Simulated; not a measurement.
System: YRh, space group Pm-3m (No. 221).

Structure:
```cif
data_structure
_symmetry_space_group_name_H-M 'P 1'
_symmetry_Int_Tables_number 1
_cell_length_a 3.4339
_cell_length_b 3.4339
_cell_length_c 3.4339
_cell_angle_alpha 90.000
_cell_angle_beta 90.000
_cell_angle_gamma 90.000
_cell_volume 40.49
loop_
_atom_site_label
_atom_site_type_symbol
_atom_site_fract_x
_atom_site_fract_y
_atom_site_fract_z
_atom_site_occupancy
Y1 Y 0.50000 0.50000 0.50000 1
Rh1 Rh 0.00000 0.00000 0.00000 1
```

Calculation: elements put in turn on all sites of one element of the given relaxed cell, each crystal relaxed again keeping its symmetry; energy over elements is per atom, over the elements' standard states; plane waves with PAW datasets, Γ-centred k mesh; energies extrapolated to zero smearing. Level: PBE.

- wave cutoff: 420 eV

Crystals with magnetic elements were run with spin.

Predict the formation energies of the crystals made by putting other elements on the sites of Y. The cases: Al; In; Fe.

The lowest is Al, at −1.08 eV/atom; the next, In, is 0.68 eV/atom higher.

```
element in place of Y  formation energy (eV/atom)  volume per atom (Å³)
                   Al                       -1.08                 13.51
                   In                       -0.40                 16.96
                   Fe                       -0.03                 13.61
```

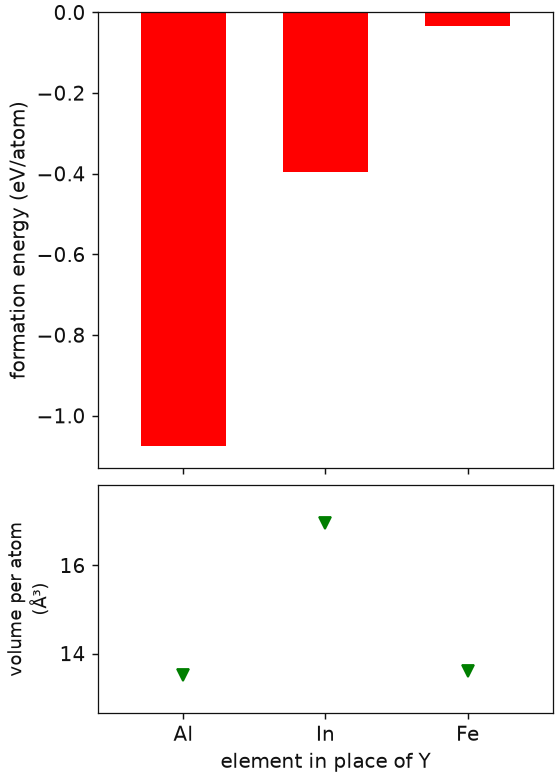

Timing: 4 timed runs behind this (PBE cell relaxation; inputs of 2 atoms) needed 4.7 to 35 s of wall time each, on 1 to 4 threads of Arm Neoverse V1 (where recorded). Some hosts were shared, so the times are rough. The program was a development build.
